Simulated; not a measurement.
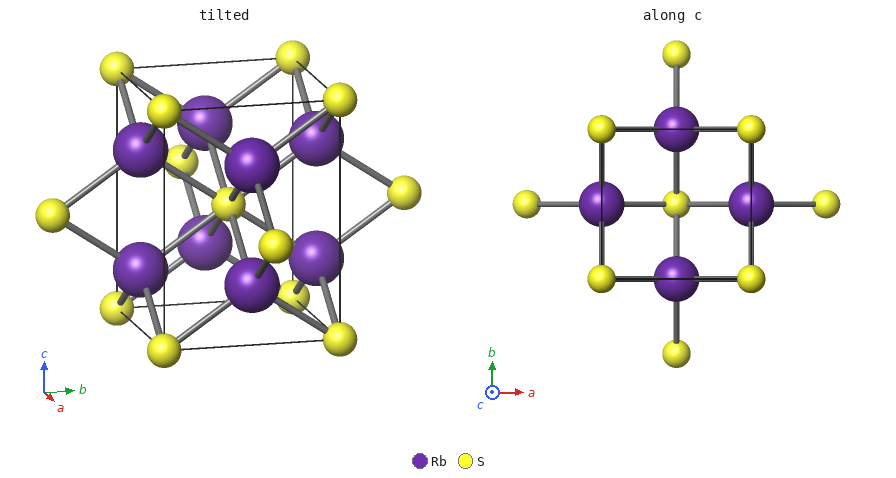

Ball-and-stick representation of a periodic structure, projected slightly off an axis and along the c axis. The conventional unit cell is drawn as a box. Some neighbours outside the box are added.

Rb2S, space group I4/mmm (No. 139), a = 5.19 Å, b = 5.19 Å, c = 7.04 Å, α = 90.00°, β = 90.00°, γ = 90.00°.

Run with DFT PBEsol, scalar-relativistic, plane waves, PAW and these settings: a 420 eV plane-wave basis, k-points about 0.25 Å⁻¹ apart, Gaussian smearing of 0.05 eV, no spin polarisation.

Is it conducting or gapped at this level?

Answer. A semiconductor at this level, with a gap of 2.31 eV on the k-mesh (the true edges may lie between mesh points, so the gap can be somewhat smaller).

Would the cell expand or shrink if it could?

Answer. The computed pressure is 4.5 GPa (compressed: it would expand). The stress isn't hydrostatic: its largest component is 5.0 GPa in size.

Starting structure: a structure as deposited in the Crystallography Open Database. The cell was then strained or its atoms displaced on purpose. The program was used for an electronic-structure calculation on it.

At this level of theory the cell isn't at rest (compressed, at 5 GPa), so its distances can differ from those at equilibrium, the more so the softer the solid.

Time and hardware: the PBEsol single point behind this (3 atoms in its input) took 3.4 s of wall time on one thread (processor not recorded). Command: `dft run input.yaml --threads 1 --pin off --max-ram 1228MiB --backend cpu --events-out ev --progress --plain --runs-dir out`. The program was a development build.
